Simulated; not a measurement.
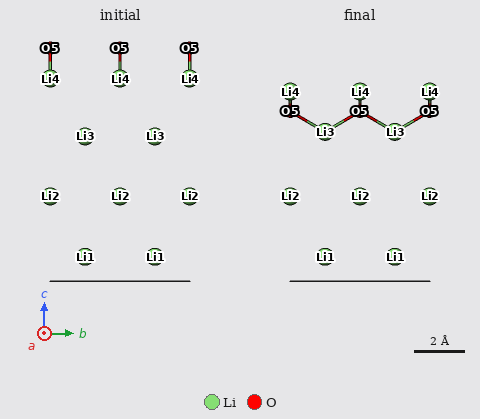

The structure of a slab of composition Li4O (cut from the Im-3m phase) before (left) and after (right) a constrained relaxation, at one scale.

Style: ball-and-stick. Shown: the 3 × 2 repeat of the cell, outlined in the plane, without the vacuum, along the a axis.

Case: O put at a bridge Li-Li site. The slab is the (1 1 0) face of Li with O on it. 2 atoms are held fixed.

Computed with an electronic-structure code, DFT r2SCAN, scalar-relativistic, plane waves, PAW. (plane-wave cutoff 500 eV; k-point mesh 10 × 10 × 1; occupations gaussian; smearing width 0.1 eV; no spin polarisation; dipole correction; atoms relaxed in a fixed cell; force threshold 0.03 eV/Å; at most 70 steps)

Q: Describe what moved and what it gained.

A: The largest move is that of O5, 2.58 Å along the normal (−c). By element the largest moves are O 2.58 Å, Li 0.53 Å. The cell stays as it was. Among the contacts that change: Li3–O5 3.904 → 1.721 Å, Li3–Li4 2.933 → 2.392 Å, Li4–O5 1.951 → 1.709 Å. New near contacts form: Li3–O5 (3.90 → 1.72 Å). Bond angles that change, for instance: O5–Li4–O5 101.1° → 123.5°, Li4–O5–Li4 101.1° → 123.5°. After 15 accepted moves (17 points after the start) the energy has fallen by 5.033 eV per cell of the calculation. Largest force component left free by the constraints: 2.1 eV/Å at the start, 0.0095 eV/Å at the end. 2 steps only repeated the SCF at the same geometry. The forces were under the threshold at step 12 (counted from 0), but the run went on from there.

Limits of the set-up: the periodic images lie only 3.0 Å apart, so the values are limited by the cell's size.

The r2SCAN relaxation behind this (5 atoms in its input) took 8.2 min of wall time on one thread of Intel Xeon Platinum 8488C (Sapphire Rapids), with a peak memory of 0.97 GiB. Launch command: `dft run input.yaml --threads 1 --pin off --max-ram 2560MiB --backend cpu --events-out ev --progress --plain --runs-dir out`. The host was shared with other jobs. The program was a development build.
